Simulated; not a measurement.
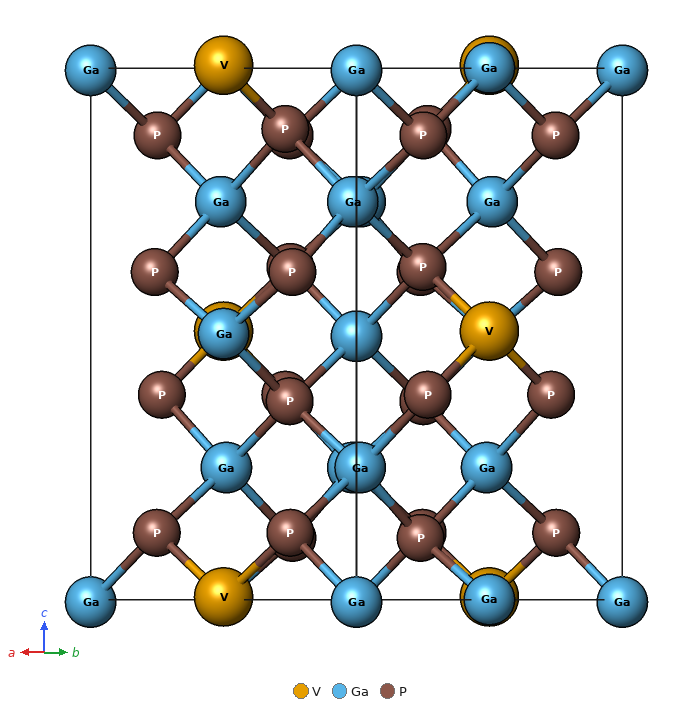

The image is a ball-and-stick drawing of a crystal, viewed along [110]. The conventional unit cell is drawn as a box.

Size of the cell: a = 7.79 Å, b = 7.79 Å, c = 11.01 Å, α = 90.00°, β = 90.00°, γ = 90.00°.

The composition is VGa6P8.

> Identify the Bravais lattice.

Body-centred orthorhombic.

> What is Ga bonded to?

Four P in a tetrahedral arrangement at about 2.4 to 2.5 Å.

> How far does the bonding extend?

The bonds build a three-dimensional framework.

It derives from a structure listed in the Materials Project, repeated into a supercell with a point defect put in. Earlier steps of the study may have refined or changed the cell and positions. It was set up as input for a calculation with the program.

A run of the PBE path search behind this (15 atoms in its input) lasted 8.4 min of wall time on 4 threads of AMD EPYC 9R45 (Zen 5), with a peak memory of 3 GiB. The host was shared, and the program was a development build.
